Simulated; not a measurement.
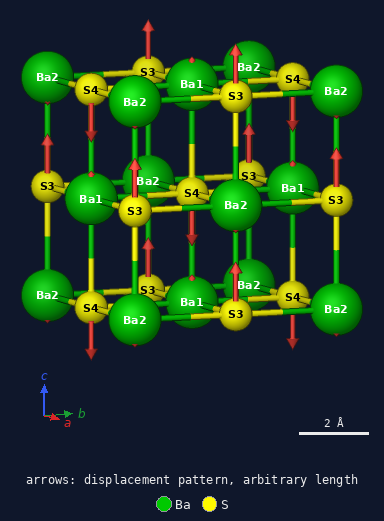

One vibrational mode of solid BaS at the zone centre of a doubled cell. The red arrows are the displacements of the atoms (eigenvector over the root of the mass), of arbitrary overall length and sign. A ball-and-stick model of the conventional cell (2 times the calculation's cell), seen slightly off an axis. Lengths and directions refer to the drawn axes.

These are results of an electronic-structure code, DFT PBE, scalar-relativistic, plane waves, PAW, not measurements.

Input file:
```yaml
crystal:
  lattice:
    - [0.0, -3.2143926809, -3.2143926809]
    - [0.0, 3.2143926809, -3.2143926809]
    - [6.4287853618, 0.0, 0.0]
  atoms:
    - { symbol: Ba, position: [0.5, 0.5, 0.5] }
    - { symbol: Ba, position: [0.0, 1.0, 0.0] }
    - { symbol: S, position: [0.5, 0.5, 0.0] }
    - { symbol: S, position: [0.0, 0.0, 0.5] }
basis:
  ecutwfc: 420
kpoints:
  mp_grid: { grid: [6, 6, 4] }
hamiltonian:
  xc: pbe
scf:
  occupations: { method: gaussian, width: 0.05 }
output:
  eigenvalues: true
phonons:
  method: fd
  supercell: [1, 1, 1]
  amplitude: 0.02
  eigenvectors: true
  dielectric: false
```

Run as
```bash
dft run input.yaml --threads 2 --pin off --max-ram 5120MiB --backend cpu --events-out ev --progress --plain --runs-dir out
```

Frequencies are those without the non-analytic (LO–TO) term.

> Describe the mode and give its frequency.

This is a doubly degenerate mode (one member of the set is drawn) at 145 cm⁻¹, level 5 of 6, counted from below (the three translations aside). All motion is along c; atoms of one kind move against one another, with no net shift of any sublattice; it stretches short Ba–S bonds (3.21 Å); the kinetic energy is shared as S 88 %, Ba 12 %. It changes sign from one half of the doubled cell to the other: it belongs to the zone boundary, q = (0, 1/2, 1/2) in the reciprocal vectors of the undoubled cell.

The PBE phonon run behind this took 14 s of wall time on 2 threads of Arm Neoverse V1, with a peak memory of 0.43 GiB. The host was shared, so the time is rough. The program was a development build.
